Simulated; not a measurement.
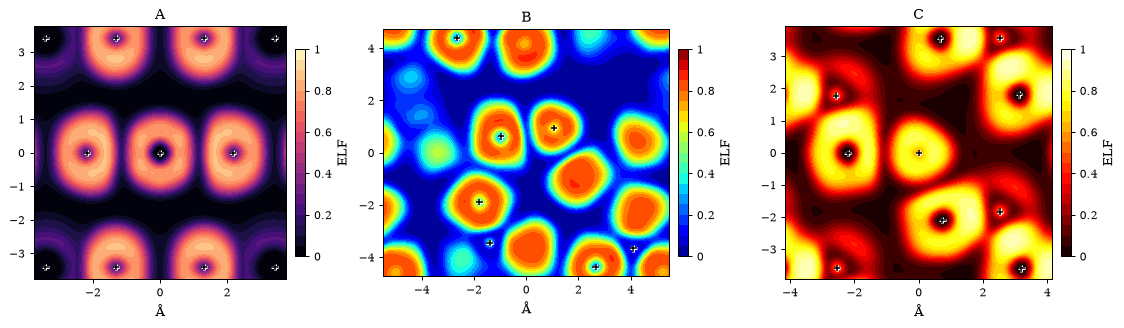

The ELF of 3 systems, each on a plane through atoms (crosses mark nuclei in the plane).

All numbers below come from DFT PBE+U, scalar-relativistic, plane waves, PAW.

System 1: YbSi15C16 (cell charge −2, with a compensating background) (cell with a defect), the (100) plane of the calculation cell. Computed without spin polarisation; Hubbard U of 6 eV on Yb f only.

System 2: EuSn7O16 (cell charge −2, with a compensating background) (cell with a defect), the (001) plane of the calculation cell. Hubbard U of 6 eV on Eu f only; spin-polarised.

```
CELL_PARAMETERS angstrom
-4.82719 4.82719 0.00000
-4.82719 -4.82719 0.00000
4.82719 0.00000 6.47630
ATOMIC_POSITIONS crystal
Eu 0.62500 0.12500 0.25000
Sn 0.87702 0.37702 0.75403
Sn 0.12500 0.62500 0.25000
Sn 0.37298 0.87298 0.74597
Sn 0.49632 0.49632 0.99265
Sn 0.75368 0.75368 0.50735
Sn 0.00058 0.00058 0.00117
Sn 0.24942 0.24942 0.49883
O 0.94386 0.12500 0.25000
O 0.17529 0.37182 0.74363
O 0.43251 0.62500 0.25000
O 0.68165 0.87818 0.75637
O 0.30614 0.12500 0.25000
O 0.56835 0.37182 0.74363
O 0.81749 0.62500 0.25000
O 0.07471 0.87818 0.75637
O 0.48570 0.19278 0.97139
O 0.76430 0.47139 0.52861
O 0.00141 0.69481 0.00283
O 0.24859 0.94198 0.49717
O 0.48570 0.77861 0.97139
O 0.76430 0.05722 0.52861
O 0.00141 0.30802 0.00283
O 0.24859 0.55519 0.49717
```

System 3: YbSi7O16 (cell charge −1, with a compensating background) (cell with a defect), the (111) plane of the calculation cell. Hubbard U of 6 eV on Yb f only; spin-polarised.

```
CELL_PARAMETERS angstrom
-5.02630 5.02630 0.00000
5.02630 5.02630 0.00000
0.00000 0.00000 -7.37174
ATOMIC_POSITIONS crystal
Yb 0.50000 0.00000 0.50000
Si 0.00000 0.00000 0.07355
Si 0.00000 0.50000 0.49999
Si 0.50000 0.50000 0.92645
Si 0.71162 0.29466 0.23704
Si 0.20533 0.21163 0.76296
Si 0.28838 0.70534 0.23704
Si 0.79467 0.78837 0.76296
O 0.52029 0.23333 0.33221
O 0.09838 0.16736 0.95540
O 0.17068 0.56318 0.36832
O 0.60623 0.65636 0.80062
O 0.66735 0.40162 0.04460
O 0.06318 0.32932 0.63167
O 0.15636 0.89376 0.19937
O 0.73333 0.97971 0.66781
O 0.84364 0.10624 0.19937
O 0.26667 0.02029 0.66781
O 0.33265 0.59838 0.04460
O 0.93682 0.67068 0.63167
O 0.82932 0.43682 0.36832
O 0.39377 0.34364 0.80062
O 0.47971 0.76667 0.33221
O 0.90162 0.83264 0.95540
```

### Which map belongs to which system?

Panel A is system 2, EuSn7O16: the plane holds Eu, Sn and O. Eu–O (2.18 Å): the ELF peaks at about 0.85 in the valence shell of O, 0.6 Å from its nucleus, and drops to about 0.15 between the two atoms: no localised pair shows between them. Panel B is system 3, YbSi7O16: the plane holds Yb, Si and O. Si–O (1.62 Å): the ELF peaks at about 0.85 between the atoms, as expected for a short, strongly polar bond. Panel C is system 1, YbSi15C16: the plane holds Yb, Si and C. Si–C (1.81 Å): the ELF peaks at about 0.90 between the atoms; a shared electron pair.

Timing: 3 timed runs behind this (PBE+U relaxation; inputs of 24 to 32 atoms) took 17 to 53 s of wall time each, on 8 threads of Arm Neoverse V2. Launch command: `dft run input.yaml --threads 8 --pin off --max-ram 16384MiB --backend cpu --events-out ev --progress --plain --runs-dir out`. The hosts were shared, so the times are rough. The program was a development build.
